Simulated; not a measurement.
Here is a crystal structure:

```cif
data_structure
_symmetry_space_group_name_H-M 'P m -3 m'
_symmetry_Int_Tables_number 221
_cell_length_a 4.2249
_cell_length_b 4.2249
_cell_length_c 4.2249
_cell_angle_alpha 90.000
_cell_angle_beta 90.000
_cell_angle_gamma 90.000
_cell_volume 75.41
loop_
_atom_site_label
_atom_site_type_symbol
_atom_site_symmetry_multiplicity
_atom_site_Wyckoff_symbol
_atom_site_fract_x
_atom_site_fract_y
_atom_site_fract_z
_atom_site_occupancy
B1 B 1 b 0.50000 0.50000 0.50000 1
Rh1 Rh 3 c 0.00000 0.50000 0.50000 1
Ho1 Ho 1 a 0.00000 0.00000 0.00000 1
```

Question: Interpret the file: composition, symmetry and coordination.

Answer: The stoichiometry is HoBRh3. Its lattice is primitive cubic, its space group Pm-3m (No. 221). Structure type: cubic antiperovskite. Counting shared atoms by their share gives 1 Ho, 1 B, 3 Rh, or 5 atoms. The B atoms are each bonded to six Rh in an octahedral arrangement at 2.11 Å. The Rh atoms are each bonded to four Ho and two B in a distorted octahedral arrangement (2.99 Å to Ho, 2.11 Å to B). The neighbours of Ho are twelve Rh in a cuboctahedral arrangement at 2.99 Å. Some metal-metal contacts may not be counted. The bonds build a three-dimensional framework.

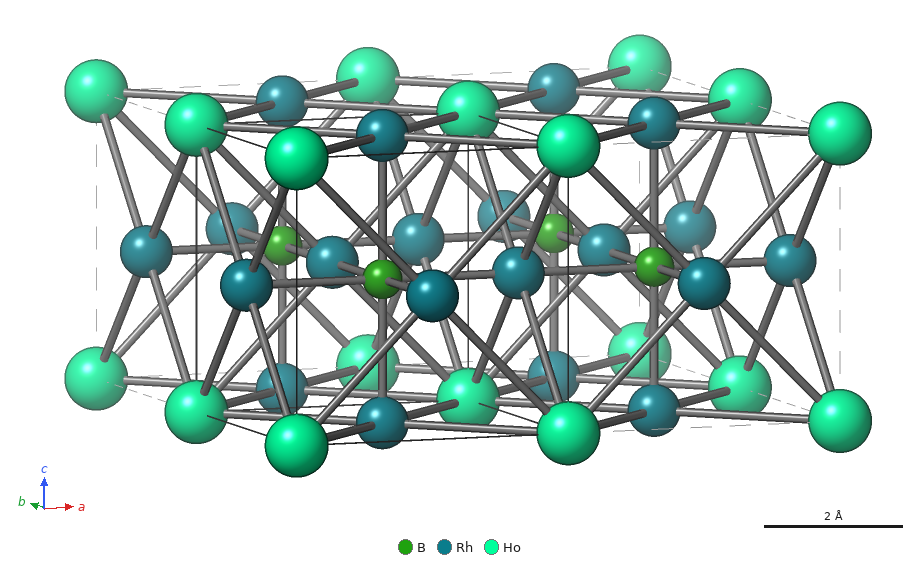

A ball-and-stick rendering, viewed slightly off an axis. Solid lines give the conventional unit cell, repeated here 2×2×1 times.

The picture shows a structure as deposited in the Crystallography Open Database, scaled to 104.8 % of the listed volume; the geometry isn't optimised. It went into a calculation with the program.

Time and hardware: the run behind this (5 atoms in its input) took 2.8 min of wall time on one thread (processor not recorded). The program was a development build.
